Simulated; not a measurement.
Given this structure:

```yaml
crystal:
  lattice:
    - [4.10329, 0.00000, 0.00000]
    - [-2.05164, 6.04801, 0.00000]
    - [0.00000, 0.00000, 25.86017]
  atoms:
    - { symbol: Al, position: [0.46467, 0.92904, 0.29560] }
    - { symbol: Cu, position: [0.86016, 0.71991, 0.30412] }
    - { symbol: Cu, position: [0.05589, 0.11111, 0.33240] }
    - { symbol: Al, position: [0.67214, 0.34385, 0.33898] }
    - { symbol: Cu, position: [0.28886, 0.57727, 0.35372] }
    - { symbol: Cu, position: [0.50307, 0.00562, 0.39564] }
    - { symbol: Al, position: [0.87816, 0.75576, 0.40265] }
    - { symbol: Al, position: [0.12964, 0.25931, 0.42218] }
    - { symbol: Cu, position: [0.33105, 0.66129, 0.45406] }
    - { symbol: Al, position: [0.53549, 0.06967, 0.48781] }
    - { symbol: Al, position: [0.78666, 0.57281, 0.50603] }
    - { symbol: Cu, position: [0.16384, 0.32693, 0.51783] }
    - { symbol: Cu, position: [0.37027, 0.74022, 0.55233] }
    - { symbol: Al, position: [0.99102, 0.98225, 0.56865] }
    - { symbol: Cu, position: [0.61056, 0.22080, 0.57716] }
    - { symbol: Cu, position: [0.81049, 0.62078, 0.60714] }
    - { symbol: Al, position: [0.19421, 0.38871, 0.62920] }
    - { symbol: Al, position: [0.42632, 0.85361, 0.64895] }
    - { symbol: Cu, position: [0.62311, 0.24649, 0.67337] }
    - { symbol: Al, position: [0.80944, 0.62464, 0.70440] }
```

### Say what kind of structure these coordinates give.

The compound is AlCu. Content of the cell: 10 Al, 10 Cu (Z = 10).

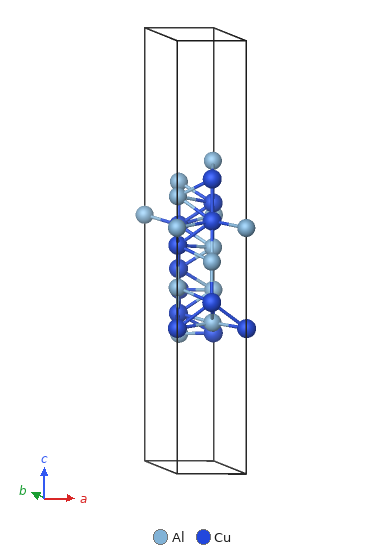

The figure gives a ball-and-stick picture of the atoms, viewed slightly off an axis. The simulation cell is drawn as a box.

Origin of the cell: a structure based on an entry of the Crystallography Open Database, from which, or from its relaxed cell, a slab was cut. The atoms were relaxed in a fixed cell with DFT PBE, scalar-relativistic, plane waves, PAW.

Timing: the PBE relaxation behind this (20 atoms in its input) took 18 min of wall time on 2 threads of Intel Xeon at 2.6 GHz (Ice Lake), with a peak memory of 2.4 GiB. Command: `dft run input.yaml --threads 2 --pin off --max-ram 5120MiB --backend cpu --events-out ev --progress --plain --runs-dir out`. The host was shared, and the program was a development build.
